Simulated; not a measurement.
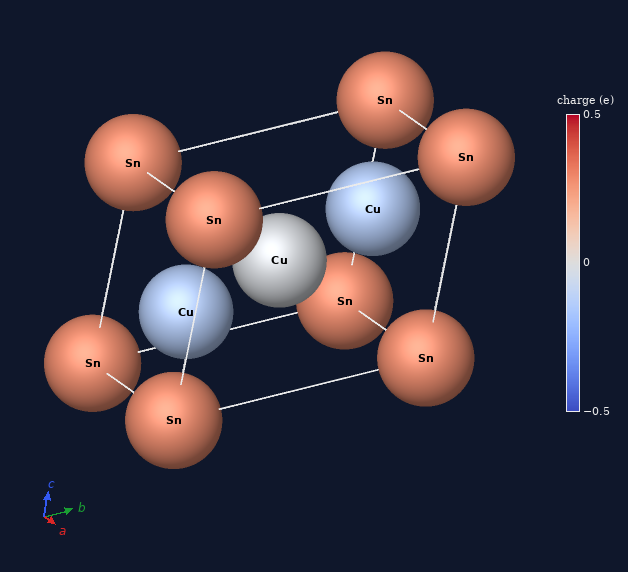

View slightly off an axis, drawn as a spheres-only model. Lines trace the edges of the simulation cell. The atoms of this Cu3Sn cell are coloured by their Bader charge.

Theory: DFT PBEsol, scalar-relativistic, plane waves, PAW. Numerical settings: wavefunction cutoff 420 eV, the zone sampled with 12×12×12 points, Gaussian smearing of 0.1 eV, no spin polarisation.

What charges do the elements carry?

Most positive: Sn; most negative: Cu. Charges: about Cu -0.1 to 0.0 e; Sn +0.3 e. Little charge moves, as in a metallic or covalent solid.

The starting point was a structure listed in the Materials Project. Earlier steps of the study may have refined or changed the cell and positions. It was run through an electronic-structure code as a DFT input.

Run time: the PBEsol single point behind this (4 atoms in its input) took 63 s (wall time) on one thread of Arm Neoverse V2, with a peak memory of 0.52 GiB. The host was shared, and the program was a development build.
